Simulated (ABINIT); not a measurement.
# G0W0 calculation, with input and output: H (part 1 of 4)

H (I4/mmm, 2 atoms in the cell), computed with Kohn-Sham DFT of a periodic cell, LDA, PseudoDojo NC SR LDA v0.4 stringent, G0W0, no spin polarisation (ABINIT 10.8.3).

The structure derives from a Materials Project entry. The geometry was changed: volume scaled by 1.08.

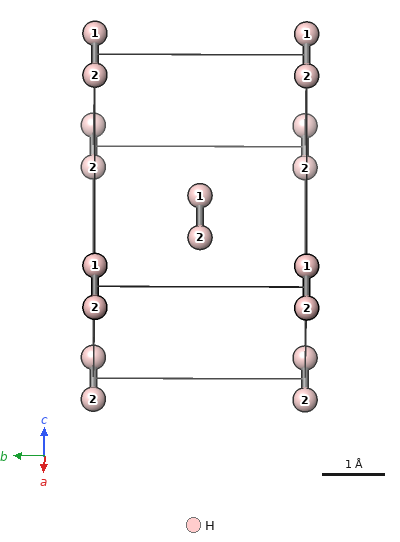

Fig. 1: The structure as given in the input (ball-and-stick view of the cell 2 times as large as that of the calculation, set on its symmetry axes, seen at an oblique angle; atoms are numbered from 1 in the order of the input).

Results in brief

```tsv
quantity	value
outcome	converged
space group (tolerance 0.01 Å)	I4/mmm (139)
electrons treated	2
quasiparticle gap	14.67 eV
gap on the k-point mesh	8.27 eV
hardware	1 thread of Arm Neoverse V1, 24 GiB of memory available, shared host
wall time	3 min
peak memory	0.88 GiB
```

Points of doubt noted for this run: cutoff too low for stress.

The input
```
ndtset 4

pp_dirpath "./"
pseudos "H.upf"

structure "poscar:POSCAR"
natom 2
chkprim 0
chksymtnons 0
tolsym 1.0e-6

ecut 843.552974 eV

kptopt 1
ngkpt 8 8 8
nshiftk 1
shiftk 0.0 0.0 0.0
istwfk *1

ixc 7

occopt 1

nstep 80
diemac 6.0

iomode 3
prteig 0
prtebands 0

nband1 1
tolvrs1 1.0e-12
prtden1 1
prtwf1 0

iscf2 -2
getden2 1
nband2 57
nbdbuf2 4
tolwfr2 1.0e-12
nstep2 120
prtden2 0

optdriver3 3
getwfk3 2
nband3 53
ecuteps3 6.5
ecutwfn3 19.0
inclvkb3 2
ppmodel3 2
nfreqim3 0

optdriver4 4
getwfk4 2
nband4 53
ecuteps4 6.5
ecutsigx4 31.0
ecutwfn4 31.0
symsigma4 1
getscr4 3
getden4 1
ppmodel4 2
gw_qprange4 0
```

File POSCAR
```
H
1.0
   -1.7354899540      1.7354899540      2.1119646059
    1.7354899540     -1.7354899540      2.1119646059
    1.7354899540      1.7354899540     -2.1119646059
H
2
Direct
    0.0901377100      0.0901377100      0.0000000000  H
    0.9098622900      0.9098622900      0.0000000000  H
```

Launched with:
```bash
abinit run.abi > log 2>&1
```

The program's output
```
.Version 10.8.3 of ABINIT
 DATASET    1 : space group I4/m m m (#139); Bravais tI (body-center tetrag.)
================================================================================
 Values of the parameters that define the memory need for DATASET  1.
     intxc =       0    ionmov =       0      iscf =       7    lmnmax =       3
     lnmax =       3     mgfft =      32  mpssoang =       2    mqgrid =    3001
     natom =       2  nloc_mem =       1    nspden =       1   nspinor =       1
    nsppol =       1      nsym =      16    n1xccc =       0    ntypat =       1
    occopt =       1   xclevel =       1
       mpw =        1428          nfft =       32768          nkpt =          59
================================================================================
================================================================================

 DATASET    2 : space group I4/m m m (#139); Bravais tI (body-center tetrag.)
================================================================================
 Values of the parameters that define the memory need for DATASET  2.
     intxc =       0    ionmov =       0      iscf =      -2    lmnmax =       3
     lnmax =       3     mgfft =      32  mpssoang =       2    mqgrid =    3001
     natom =       2  nloc_mem =       1    nspden =       1   nspinor =       1
    nsppol =       1      nsym =      16    n1xccc =       0    ntypat =       1
    occopt =       1   xclevel =       1
       mpw =        1428          nfft =       32768          nkpt =          59
================================================================================
================================================================================

 DATASET    3 : space group I4/m m m (#139); Bravais tI (body-center tetrag.)
================================================================================
 Values of the parameters that define the memory need for DATASET  3.
     intxc =       0    ionmov =       0      iscf =       7    lmnmax =       3
     lnmax =       3     mgfft =      27  mpssoang =       2    mqgrid =    3001
     natom =       2  nloc_mem =       1    nspden =       1   nspinor =       1
    nsppol =       1      nsym =      16    n1xccc =       0    ntypat =       1
    occopt =       1   xclevel =       1
       mpw =         716          nfft =       19683          nkpt =          59
================================================================================
================================================================================

 DATASET    4 : space group I4/m m m (#139); Bravais tI (body-center tetrag.)
================================================================================
 Values of the parameters that define the memory need for DATASET  4.
     intxc =       0    ionmov =       0      iscf =       7    lmnmax =       3
     lnmax =       3     mgfft =      32  mpssoang =       2    mqgrid =    3001
     natom =       2  nloc_mem =       1    nspden =       1   nspinor =       1
    nsppol =       1      nsym =      16    n1xccc =       0    ntypat =       1
    occopt =       1   xclevel =       1
       mpw =        1428          nfft =       32768          nkpt =          59
================================================================================
================================================================================

--------------------------------------------------------------------------------
------------- Echo of variables that govern the present computation ------------
--------------------------------------------------------------------------------
 -outvars: echo values of preprocessed input variables --------
            acell      1.0000000000E+00  1.0000000000E+00  1.0000000000E+00 Bohr
              amu      1.00794000E+00
          chkprim           0
      chksymtnons           0
           diemac      6.00000000E+00
             ecut1     3.10000000E+01 Hartree
             ecut2     3.10000000E+01 Hartree
             ecut3     1.90000000E+01 Hartree
             ecut4     3.10000000E+01 Hartree
          ecuteps1     0.00000000E+00 Hartree
          ecuteps2     0.00000000E+00 Hartree
          ecuteps3     6.50000000E+00 Hartree
          ecuteps4     6.50000000E+00 Hartree
         ecutsigx1     0.00000000E+00 Hartree
         ecutsigx2     0.00000000E+00 Hartree
         ecutsigx3     0.00000000E+00 Hartree
         ecutsigx4     3.10000000E+01 Hartree
          ecutwfn1     0.00000000E+00 Hartree
          ecutwfn2     0.00000000E+00 Hartree
          ecutwfn3     1.90000000E+01 Hartree
          ecutwfn4     3.10000000E+01 Hartree
           getden1          0
           getden2          1
           getden3          0
           getden4          1
           getscr1          0
           getscr2          0
           getscr3          0
           getscr4          3
           getwfk1          0
           getwfk2          0
           getwfk3          2
           getwfk4          2
             iscf1          7
             iscf2         -2
             iscf3          7
             iscf4          7
                       outvar_i_n : Printing only first  50 k-points.
              ixc           7
           jdtset        1    2    3    4
                       outvar_i_n : Printing only first  50 k-points.
         kptrlatt        8    0    0      0    8    0      0    0    8
          kptrlen      4.89505347E+01
            natom           2
            nband1          1
            nband2         57
            nband3         53
            nband4         53
           nbdbuf1          0
           nbdbuf2          4
           nbdbuf3          0
           nbdbuf4          0
           ndtset           4
          nfreqim1         -1
          nfreqim2         -1
          nfreqim3          0
          nfreqim4         -1
            ngfft1         32      32      32
            ngfft2         32      32      32
            ngfft3         27      27      27
            ngfft4         32      32      32
             nkpt          59
           npweps1          0
           npweps2          0
           npweps3        145
           npweps4        145
          npwsigx1          0
          npwsigx2          0
          npwsigx3          0
          npwsigx4       1407
            nstep1         80
            nstep2        120
            nstep3         80
            nstep4         80
             nsym          16
           ntypat           1
        optdriver1          0
        optdriver2          0
        optdriver3          3
        optdriver4          4
          ppmodel1          1
          ppmodel2          1
          ppmodel3          2
          ppmodel4          2
           prtden1          1
           prtden2          0
           prtden3          1
           prtden4          1
        prtebands           0
           prteig           0
            prtwf1          0
            prtwf2          1
            prtwf3          1
            prtwf4          1
            rprim     -3.2796007073E+00  3.2796007073E+00  3.9910346928E+00
                       3.2796007073E+00 -3.2796007073E+00  3.9910346928E+00
                       3.2796007073E+00  3.2796007073E+00 -3.9910346928E+00
          spgroup         139
           tolsym      1.00000000E-06
           tolvrs1     1.00000000E-12
           tolvrs2     0.00000000E+00
           tolvrs3     0.00000000E+00
           tolvrs4     0.00000000E+00
           tolwfr1     0.00000000E+00
           tolwfr2     1.00000000E-12
           tolwfr3     0.00000000E+00
           tolwfr4     0.00000000E+00
            typat      1  1
                       outvars : Printing only first  50 k-points.
           xangst     -1.3299426469E-17  8.9500456928E-18  3.8073530635E-01
                      -6.9022107354E-17  2.5118866929E-17  3.8431939054E+00
            xcart     -2.5132273659E-17  1.6913135174E-17  7.1948545547E-01
                      -1.3043287953E-16  4.7467779089E-17  7.2625839301E+00
             xred      9.0137710000E-02  9.0137710000E-02 -1.2530699952E-18
                       9.0986229000E-01  9.0986229000E-01 -1.2648658762E-17
            znucl        1.00000

================================================================================

 chkinp: Checking input parameters for consistency, jdtset=   1.

 chkinp: Checking input parameters for consistency, jdtset=   2.

 chkinp: Checking input parameters for consistency, jdtset=   3.

 chkinp: Checking input parameters for consistency, jdtset=   4.

================================================================================
== DATASET  1 ==================================================================

--- !DatasetInfo
iteration_state: {dtset: 1, }
dimensions: {natom: 2, nkpt: 59, mband: 1, nsppol: 1, nspinor: 1, nspden: 1, mpw: 1428, }
cutoff_energies: {ecut:  31.0, pawecutdg:  -1.0, }
electrons: {nelect:   2.00000000E+00, charge:   0.00000000E+00, occopt:   1.00000000E+00, tsmear:   1.00000000E-02, }
meta: {optdriver: 0, ionmov: 0, optcell: 0, iscf: 7, paral_kgb: 0, }
...

 Exchange-correlation functional for the present dataset will be:
  LDA: Perdew-Wang 92 LSD fit to Ceperley-Alder data - ixc=7
  J.P.Perdew and Y.Wang, PRB 45, 13244 (1992)

 Real(R)+Recip(G) space primitive vectors, cartesian coordinates (Bohr,Bohr^-1):
 R(1)= -3.2796007  3.2796007  3.9910347  G(1)=  0.0000000  0.1524576  0.1252808
 R(2)=  3.2796007 -3.2796007  3.9910347  G(2)=  0.1524576  0.0000000  0.1252808
 R(3)=  3.2796007  3.2796007 -3.9910347  G(3)=  0.1524576  0.1524576  0.0000000
 Unit cell volume ucvol=  1.7170678E+02 bohr^3
 Angles (23,13,12)=  1.15178379E+02  1.15178379E+02  9.85761848E+01 degrees

 getcut: wavevector=  0.0000  0.0000  0.0000  ngfft=  32  32  32
         ecut(hartree)=     31.000   => boxcut(ratio)=   2.08721

--- Pseudopotential description ------------------------------------------------
- pspini: atom type   1  psp file is ./H.upf
   1.00000   1.00000  180309                  znucl, zion, pspdat
12 -1012 1 -1 1180                            pspcod,pspxc,lmax,lloc,mmax
     nproj     2     1

   1.41759466E+00                                ecore*ucvol(ha*bohr**3)
--------------------------------------------------------------------------------

================================================================================

--- !BeginCycle
iteration_state: {dtset: 1, }
solver: {iscf: 7, nstep: 80, nline: 4, wfoptalg: 0, }
tolerances: {tolvrs: 1.00E-12, }
...

     iter   Etot(hartree)      deltaE(h)  residm     vres2
 ETOT  1  -1.1333788939481    -1.133E+00 2.482E-05 3.304E+01
 ETOT  2  -1.1401218913061    -6.743E-03 5.295E-08 2.309E-01
 ETOT  3  -1.1401361441079    -1.425E-05 1.476E-07 2.648E-02
 ETOT  4  -1.1401376846946    -1.541E-06 1.003E-08 6.914E-05
 ETOT  5  -1.1401376879269    -3.232E-09 2.775E-11 1.259E-06
 ETOT  6  -1.1401376879703    -4.338E-11 5.242E-13 1.810E-08
 ETOT  7  -1.1401376879720    -1.682E-12 2.112E-14 4.103E-10
 ETOT  8  -1.1401376879720    -3.952E-14 4.411E-16 3.869E-12
 ETOT  9  -1.1401376879720     1.776E-14 3.963E-18 5.432E-15

 At SCF step    9       vres2   =  5.43E-15 < tolvrs=  1.00E-12 =>converged.

 Cartesian components of stress tensor (hartree/bohr^3)
  sigma(1 1)=  2.80761519E-05  sigma(3 2)=  0.00000000E+00
  sigma(2 2)=  2.80761519E-05  sigma(3 1)=  0.00000000E+00
  sigma(3 3)= -1.43778909E-05  sigma(2 1)=  0.00000000E+00

--- !ResultsGS
iteration_state: {dtset: 1, }
comment   : Summary of ground state results
lattice_vectors:
- [ -3.2796007,   3.2796007,   3.9910347, ]
- [  3.2796007,  -3.2796007,   3.9910347, ]
- [  3.2796007,   3.2796007,  -3.9910347, ]
lattice_lengths: [   6.11882,    6.11882,    6.11882, ]
lattice_angles: [115.178, 115.178,  98.576, ] # degrees, (23, 13, 12)
lattice_volume:   1.7170678E+02
convergence: {deltae:  1.776E-14, res2:  5.432E-15, residm:  3.963E-18, diffor: null, }
etotal    :  -1.14013769E+00
entropy   :   0.00000000E+00
fermie    :  -2.95818443E-01
cartesian_stress_tensor: # hartree/bohr^3
- [  2.80761519E-05,   0.00000000E+00,   0.00000000E+00, ]
- [  0.00000000E+00,   2.80761519E-05,   0.00000000E+00, ]
- [  0.00000000E+00,   0.00000000E+00,  -1.43778909E-05, ]
pressure_GPa:  -4.0968E-01
xred      :
- [  9.0138E-02,   9.0138E-02,  -1.2531E-18,  H]
- [  9.0986E-01,   9.0986E-01,  -1.2649E-17,  H]
cartesian_forces: # hartree/bohr
- [  7.78521976E-19,  -8.88397621E-20,   4.69025338E-03, ]
- [ -7.78521976E-19,   8.88397621E-20,  -4.69025338E-03, ]
force_length_stats: {min:   4.69025338E-03, max:   4.69025338E-03, mean:   4.69025338E-03, }
...

 Integrated electronic density in atomic spheres:
 ------------------------------------------------
 Atom  Sphere_radius  Integrated_density
    1        2.00000          1.45828336
    2        2.00000          1.45828336
================================================================================

 ----iterations are completed or convergence reached----

 Mean square residual over all n,k,spin=   14.055E-19; max=  39.631E-19
 reduced coordinates (array xred) for    2 atoms
       0.090137710000      0.090137710000     -0.000000000000
       0.909862290000      0.909862290000     -0.000000000000
 rms dE/dt=  1.8719E-02; max dE/dt=  1.8719E-02; dE/dt below (all hartree)
    1      -0.018718963973     -0.018718963973      0.018718963973
    2       0.018718963973      0.018718963973     -0.018718963973

 cartesian coordinates (angstrom) at end:
    1     -0.00000000000000     0.00000000000000     0.38073530635376
    2     -0.00000000000000     0.00000000000000     3.84319390544624

 cartesian forces (hartree/bohr) at end:
    1      0.00000000000000    -0.00000000000000     0.00469025338394
    2     -0.00000000000000     0.00000000000000    -0.00469025338394
 frms,max,avg= 2.7079191E-03 4.6902534E-03   0.000E+00  0.000E+00  0.000E+00 h/b

 cartesian forces (eV/Angstrom) at end:
    1      0.00000000000000    -0.00000000000000     0.24118252615348
    2     -0.00000000000000     0.00000000000000    -0.24118252615348
 frms,max,avg= 1.3924680E-01 2.4118253E-01   0.000E+00  0.000E+00  0.000E+00 e/A
 length scales=  1.000000000000  1.000000000000  1.000000000000 bohr
              =  0.529177210544  0.529177210544  0.529177210544 angstroms
 Fermi (or HOMO) energy (hartree) =  -0.29582   Average Vxc (hartree)=  -0.20955
 Eigenvalues (hartree) for nkpt=  59  k points:
 kpt#   1, nband=  1, wtk=  0.00195, kpt=  0.0000  0.0000  0.0000 (reduced coord)
  -0.38070
 prteigrs : prtvol=0 or 1, do not print more k-points.

--- !EnergyTerms
iteration_state     : {dtset: 1, }
comment             : Components of total free energy in Hartree
kinetic             :  1.05903194386799E+00
hartree             :  3.71556966015161E-01
xc                  : -6.48122454890201E-01
Ewald energy        : -3.19792627792990E-01
psp_core            :  8.25590395185482E-03
local_psp           : -1.42615352695941E+00
non_local_psp       : -1.84913892164397E-01
total_energy        : -1.14013768797199E+00
total_energy_eV     : -3.10247270010056E+01
band_energy         : -6.55371782411175E-01
...

 Cartesian components of stress tensor (hartree/bohr^3)
  sigma(1 1)=  2.80761519E-05  sigma(3 2)=  0.00000000E+00
  sigma(2 2)=  2.80761519E-05  sigma(3 1)=  0.00000000E+00
  sigma(3 3)= -1.43778909E-05  sigma(2 1)=  0.00000000E+00

-Cartesian components of stress tensor (GPa)         [Pressure= -4.0968E-01 GPa]
- sigma(1 1)=  8.26028908E-01  sigma(3 2)=  0.00000000E+00
- sigma(2 2)=  8.26028908E-01  sigma(3 1)=  0.00000000E+00
- sigma(3 3)= -4.23012154E-01  sigma(2 1)=  0.00000000E+00

================================================================================
== DATASET  2 ==================================================================

--- !DatasetInfo
iteration_state: {dtset: 2, }
dimensions: {natom: 2, nkpt: 59, mband: 57, nsppol: 1, nspinor: 1, nspden: 1, mpw: 1428, }
cutoff_energies: {ecut:  31.0, pawecutdg:  -1.0, }
electrons: {nelect:   2.00000000E+00, charge:   0.00000000E+00, occopt:   1.00000000E+00, tsmear:   1.00000000E-02, }
meta: {optdriver: 0, ionmov: 0, optcell: 0, iscf: -2, paral_kgb: 0, }
...

 mkfilename : getden/=0, take file _DEN from output of DATASET   1.

 Exchange-correlation functional for the present dataset will be:
  LDA: Perdew-Wang 92 LSD fit to Ceperley-Alder data - ixc=7
  J.P.Perdew and Y.Wang, PRB 45, 13244 (1992)
```
